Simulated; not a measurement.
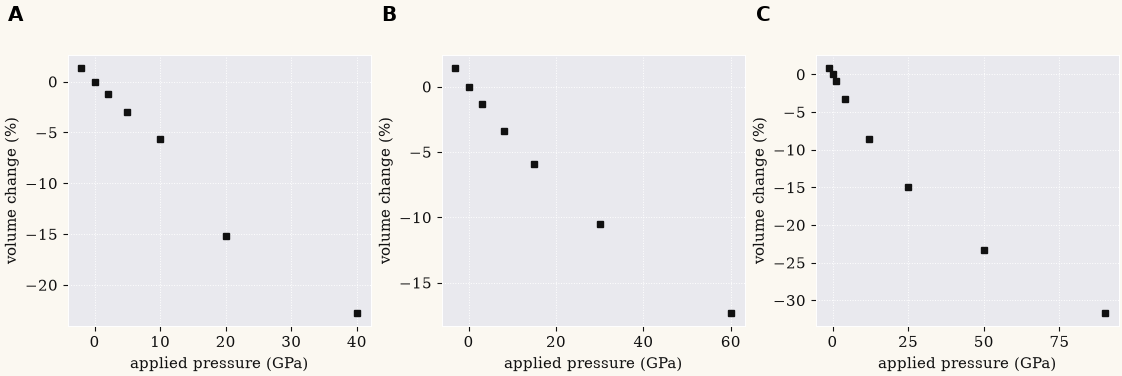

Each panel shows the volume change against applied pressure for one of these solids: CuO, Cccm (No. 66), 10.7 Å³/atom; TaCuN₂, R-3m (No. 166), 12.2 Å³/atom; TiAl₃, I4/mmm (No. 139), 15.6 Å³/atom.

How it was computed, with an electronic-structure code: volume, enthalpy and cell of a crystal along a series of hydrostatic pressures at zero temperature, keeping its symmetry; changes are against the given cell; the k mesh follows the cell and the gap; plane waves with PAW datasets, Γ-centred k mesh; energies extrapolated to zero smearing. Level: PBEsol, no spin polarisation.

Question: Match the panels to the solids.

Answer: A is CuO (volume change from −22.80 % to 1.37 %); B is TaCuN₂ (volume change from −17.35 % to 1.45 %); C is TiAl₃ (volume change from −31.74 % to 0.89 %).

For CuO, limits of the calculation: no spin polarisation, a magnetic state may lie lower.

For TaCuN₂, limits of the calculation: a crossing between the sampled k points may be missed.

For TiAl₃, limits of the calculation: far from the equilibrium volume.

Cost: 22 timed runs behind this (inputs of 4 atoms) took 40 s to 6.8 min of wall time each (median 60 s), on 1 to 2 threads of various Arm Neoverse and Intel Xeon processors. The hosts were shared with other jobs. The program was a development build.
